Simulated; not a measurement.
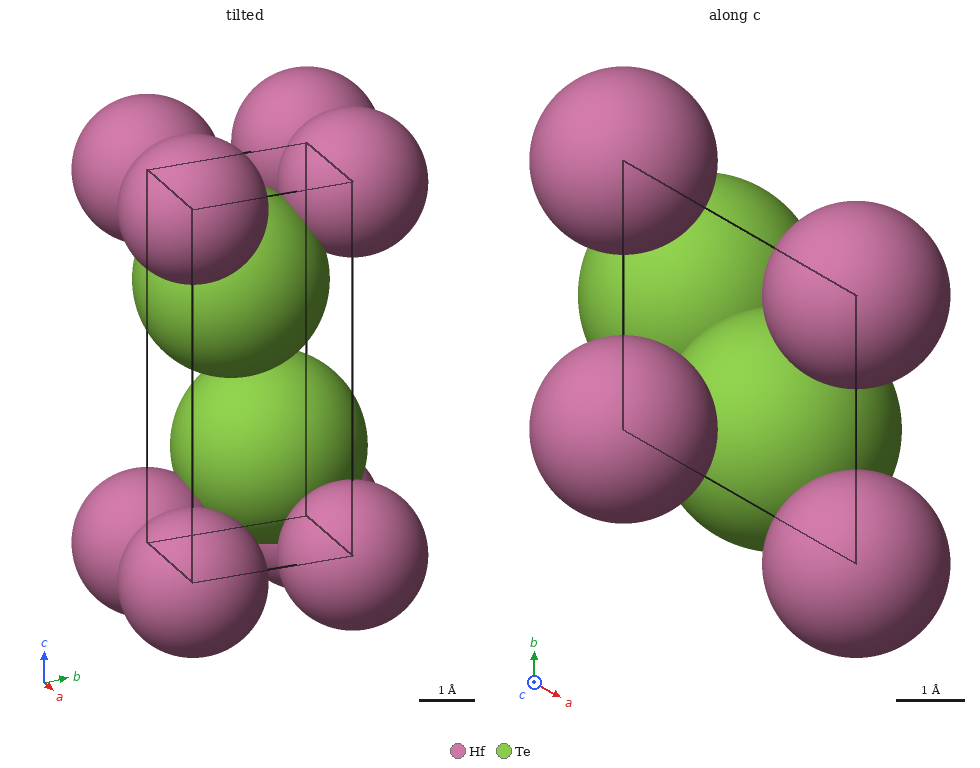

Space-filling representation of a periodic structure, projected slightly off an axis and along the c axis. The parallelepiped is the conventional unit cell.

Characterise what is shown.

The structure is one of HfTe₂. The symmetry is that of P-3m1 (No. 164), on a primitive hexagonal lattice. Among the common structure types it is cadmium iodide (CdI₂, 1T) type. One cell contains 1 Hf, 2 Te, 3 atoms in all. Hf is coordinated by six Te in an octahedral arrangement at about 2.9 Å. The neighbours of Te are three Hf in a trigonal pyramidal arrangement at about 2.9 Å.

The structure was taken from a structure listed in the Materials Project. Earlier steps of the study may have refined or changed the cell and positions. An electronic-structure calculation with the program was run on it.

Timing: the PBE+D3(BJ) single point behind this (3 atoms in its input) needed 4.3 s of wall time on one thread of Intel Xeon Platinum 8488C (Sapphire Rapids), with a peak memory of 0.43 GiB. The host was shared, so the time is rough. The program was a development build.
